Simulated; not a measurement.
System: Hf$_{3}$N$_{2}$.

```
Hf N
1.0
     3.19335    0.00000    0.00000
    -1.59667    2.76552    0.00000
     0.00000    0.00000   23.12457
Hf N
9 6
Direct
  0.66667 0.33333 0.11231
  0.33333 0.66667 0.44564
  0.00000 0.00000 0.77898
  0.00000 0.00000 0.22102
  0.66667 0.33333 0.55436
  0.33333 0.66667 0.88769
  0.00000 0.00000 0.00000
  0.66667 0.33333 0.33333
  0.33333 0.66667 0.66667
  0.33333 0.66667 0.27780
  0.00000 0.00000 0.61113
  0.66667 0.33333 0.94446
  0.33333 0.66667 0.05554
  0.00000 0.00000 0.38887
  0.66667 0.33333 0.72220
```

Space group R-3m; a cell that goes back to a database of computed crystals (as listed there, or changed since), not necessarily the ambient phase.

Level of theory: DFT PBEsol, scalar-relativistic, plane waves, PAW.

Question: What will maps of the valence pseudo-density and electron localisation function show?

Answer: Hf–Hf (3.19 Å): the density is about 0.19 e/Å³ at the midpoint; the ELF is about 0.20 at the midpoint (no localised pair shows between them).
The ELF has a maximum of about 0.85 in the space between the atoms, 1.9 Å from four Hf atoms, on no atom or two-centre bond.

Question: Does the calculation make it a metal, or give it a gap?

Answer: It is metallic or semimetallic at this level of theory: no gap opens.

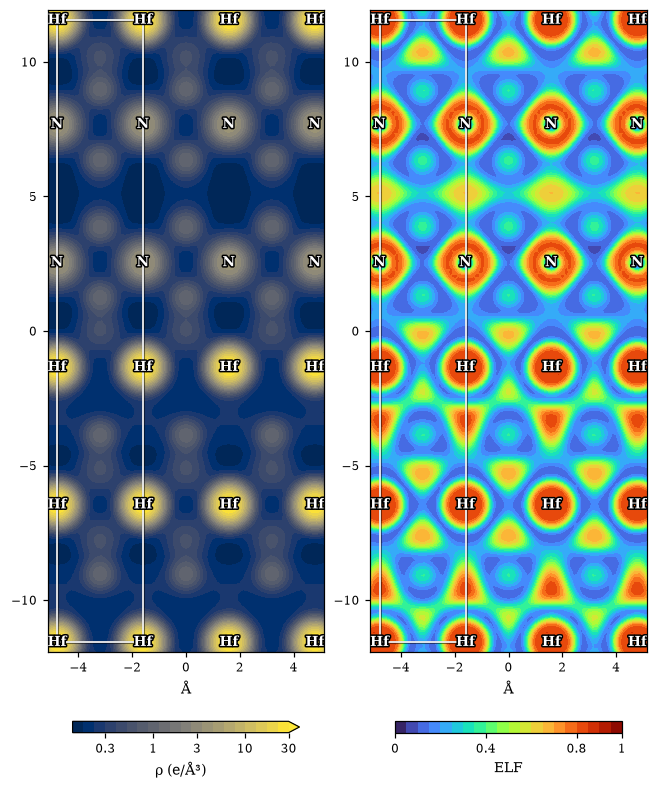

Computed valence pseudo-density and electron localisation function on the (100) plane of the conventional cell, in this order. Atoms just off the plane (Hf, 0.9 Å away and N, 0.9 Å away) can leave unmarked features too.

The density is the valence pseudo-density of a PAW calculation; it isn't the true density close to the nuclei.

Run time: the PBEsol single point behind this (5 atoms in its input) took 25 s on 2 threads of Arm Neoverse V2, with a peak memory of 0.69 GiB. The command was `dft run input.yaml --threads 2 --pin off --max-ram 5120MiB --backend cpu --events-out ev --progress --plain --runs-dir out`. The host was shared, so the time is rough. The program was a development build.
